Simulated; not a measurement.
ZrSi$_{26}$C$_{27}$ (cell with a defect)

Input

```
crystal:
  lattice:
    - [0.0, 6.5695889114, 6.5695889114]
    - [6.5695889114, 0.0, 6.5695889114]
    - [6.5695889114, 6.5695889114, 0.0]
  atoms:
    - { symbol: Zr, position: [0.0833333333, 0.0833333333, 0.0833333333] }
    - { symbol: Si, position: [0.0833333333, 0.0833333333, 0.4166666667] }
    - { symbol: Si, position: [0.0833333333, 0.0833333333, 0.75] }
    - { symbol: Si, position: [0.0833333333, 0.4166666667, 0.0833333333] }
    - { symbol: Si, position: [0.0833333333, 0.4166666667, 0.4166666667] }
    - { symbol: Si, position: [0.0833333333, 0.4166666667, 0.75] }
    - { symbol: Si, position: [0.0833333333, 0.75, 0.0833333333] }
    - { symbol: Si, position: [0.0833333333, 0.75, 0.4166666667] }
    - { symbol: Si, position: [0.0833333333, 0.75, 0.75] }
    - { symbol: Si, position: [0.4166666667, 0.0833333333, 0.0833333333] }
    - { symbol: Si, position: [0.4166666667, 0.0833333333, 0.4166666667] }
    - { symbol: Si, position: [0.4166666667, 0.0833333333, 0.75] }
    - { symbol: Si, position: [0.4166666667, 0.4166666667, 0.0833333333] }
    - { symbol: Si, position: [0.4166666667, 0.4166666667, 0.4166666667] }
    - { symbol: Si, position: [0.4166666667, 0.4166666667, 0.75] }
    - { symbol: Si, position: [0.4166666667, 0.75, 0.0833333333] }
    - { symbol: Si, position: [0.4166666667, 0.75, 0.4166666667] }
    - { symbol: Si, position: [0.4166666667, 0.75, 0.75] }
    - { symbol: Si, position: [0.75, 0.0833333333, 0.0833333333] }
    - { symbol: Si, position: [0.75, 0.0833333333, 0.4166666667] }
    - { symbol: Si, position: [0.75, 0.0833333333, 0.75] }
    - { symbol: Si, position: [0.75, 0.4166666667, 0.0833333333] }
    - { symbol: Si, position: [0.75, 0.4166666667, 0.4166666667] }
    - { symbol: Si, position: [0.75, 0.4166666667, 0.75] }
    - { symbol: Si, position: [0.75, 0.75, 0.0833333333] }
    - { symbol: Si, position: [0.75, 0.75, 0.4166666667] }
    - { symbol: Si, position: [0.75, 0.75, 0.75] }
    - { symbol: C, position: [0.3333333333, 0.0, 0.0] }
    - { symbol: C, position: [0.3333333333, 0.0, 0.3333333333] }
    - { symbol: C, position: [0.3333333333, 0.0, 0.6666666667] }
    - { symbol: C, position: [0.3333333333, 0.3333333333, 0.0] }
    - { symbol: C, position: [0.3333333333, 0.3333333333, 0.3333333333] }
    - { symbol: C, position: [0.3333333333, 0.3333333333, 0.6666666667] }
    - { symbol: C, position: [0.3333333333, 0.6666666667, 0.0] }
    - { symbol: C, position: [0.3333333333, 0.6666666667, 0.3333333333] }
    - { symbol: C, position: [0.3333333333, 0.6666666667, 0.6666666667] }
    - { symbol: C, position: [0.6666666667, 0.0, 0.0] }
    - { symbol: C, position: [0.6666666667, 0.0, 0.3333333333] }
    - { symbol: C, position: [0.6666666667, 0.0, 0.6666666667] }
    - { symbol: C, position: [0.6666666667, 0.3333333333, 0.0] }
    - { symbol: C, position: [0.6666666667, 0.3333333333, 0.3333333333] }
    - { symbol: C, position: [0.6666666667, 0.3333333333, 0.6666666667] }
    - { symbol: C, position: [0.6666666667, 0.6666666667, 0.0] }
    - { symbol: C, position: [0.6666666667, 0.6666666667, 0.3333333333] }
    - { symbol: C, position: [0.6666666667, 0.6666666667, 0.6666666667] }
    - { symbol: C, position: [0.0, 0.0, 0.0] }
    - { symbol: C, position: [0.0, 0.0, 0.3333333333] }
    - { symbol: C, position: [0.0, 0.0, 0.6666666667] }
    - { symbol: C, position: [0.0, 0.3333333333, 0.0] }
    - { symbol: C, position: [0.0, 0.3333333333, 0.3333333333] }
    - { symbol: C, position: [0.0, 0.3333333333, 0.6666666667] }
    - { symbol: C, position: [0.0, 0.6666666667, 0.0] }
    - { symbol: C, position: [0.0, 0.6666666667, 0.3333333333] }
    - { symbol: C, position: [0.0, 0.6666666667, 0.6666666667] }
  host:
    lattice:
      - [0.0, 2.1898629705, 2.1898629705]
      - [2.1898629705, 0.0, 2.1898629705]
      - [2.1898629705, 2.1898629705, 0.0]
    atoms:
      - { symbol: Si, position: [0.25, 0.25, 0.25] }
      - { symbol: C, position: [0.0, 0.0, 0.0] }
basis:
  ecutwfc: 420
  xc_grid: 2
kpoints:
  mp_grid: { grid: [2, 2, 2], shift: [0.0, 0.0, 0.0] }
hamiltonian:
  xc: pbe
scf:
  occupations: { method: gaussian, width: 0.02 }
output:
  forces: true
  stress: false
  eigenvalues: true
  charged_corrections: { defect_position: [0.08333333, 0.08333333, 0.08333333] }
  write_density: true
  write_potential: true
  elf: true
  volumetric_format: npy
relax:
  adjacent_minimum: "off"
  f_tol: 0.03
  max_steps: 40
```

Command:

```sh
dft run input.yaml --threads 8 --pin off --max-ram 16384MiB --backend cpu --events-out ev --progress --plain --runs-dir out
```

The fields are those of the run's last geometry, not of the input's.

These are results of an electronic-structure code, DFT PBE, scalar-relativistic, plane waves, PAW, not measurements.

Core electrons are frozen (PAW), and the valence fields are smoothed inside the atomic spheres.

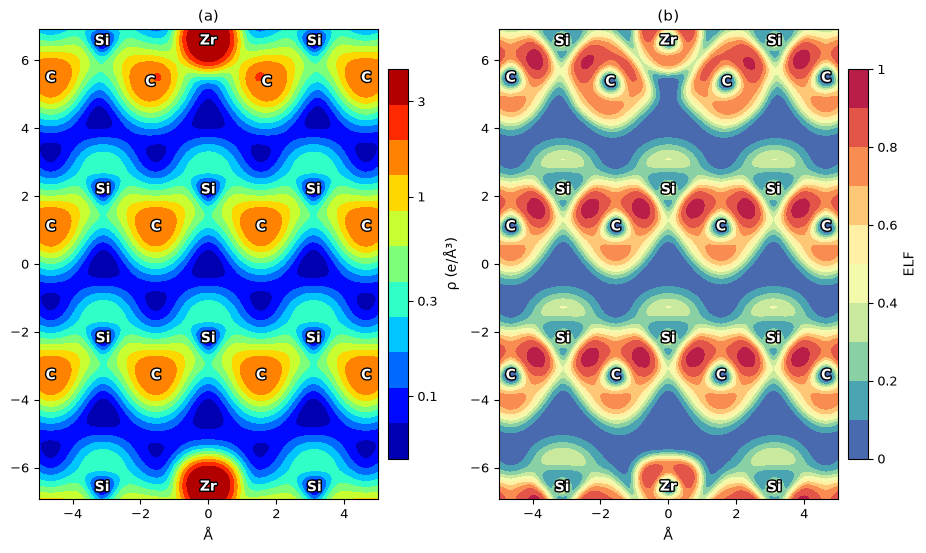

Figure 1. (a) valence charge density (pseudo); (b) electron localisation function on the (011̄) plane of the calculation cell.

> What do the fields say about this system?

- Atoms in the plane: Zr, Si and C.
- Si–C (1.86 Å): the density is about 0.9 e/Å³ at the midpoint; the ELF peaks at about 0.90 between the atoms: a shared electron pair.
- Zr–C (2.10 Å): the density is about 0.83 e/Å³ at the midpoint; the ELF peaks at about 0.85 in the valence shell of C, 0.7 Å from its nucleus, and is about 0.40 at the midpoint.
- Si–C (1.90 Å): ρ at the midpoint is about 0.87 e/Å³; the ELF peaks at about 0.95 between the atoms; a covalent bond.
- Between the atoms the lowest density in this plane is 0.05 e/Å³.
- The features right at Zr lie inside the PAW spheres, where the map follows smoothed inner orbitals and isn't to be read closely.

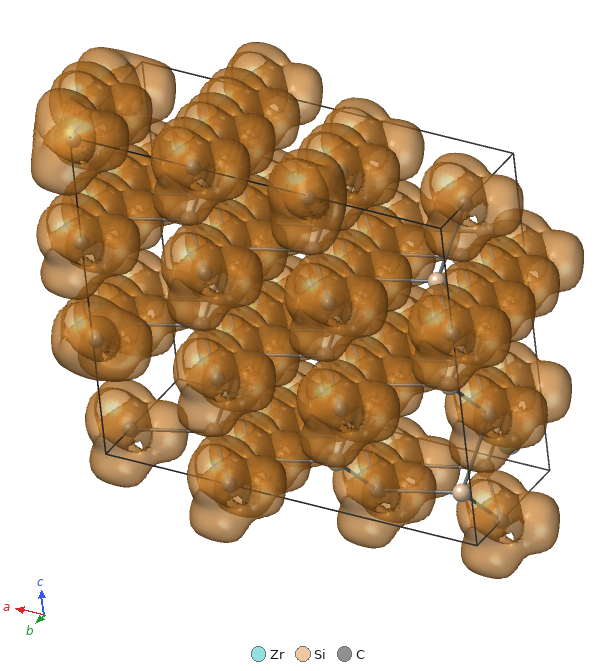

Figure 2. Isosurface of the electron localisation function at 0.7 (orange), seen at an oblique angle. Core shells and regions of very low density are left out. Sticks mark near contacts.

> Identify the bonds, lone pairs and shells in this picture.

At this value the surface marks out 27 regions on C in which the atom's valence shell and bonds are merged, counted in one cell of 54 atoms. Regions shared between cells count once.

> Metal or insulator at this level of theory?

It is gapped, with a Kohn–Sham gap of 1.4 eV on the k-point mesh (the band edges may lie off the mesh, which would make the gap smaller).

The PBE relaxation behind this (54 atoms in its input) took 18 s on 8 threads of Arm Neoverse V2, with a peak memory of 1.8 GiB. The machine was shared, and the program was a development build.
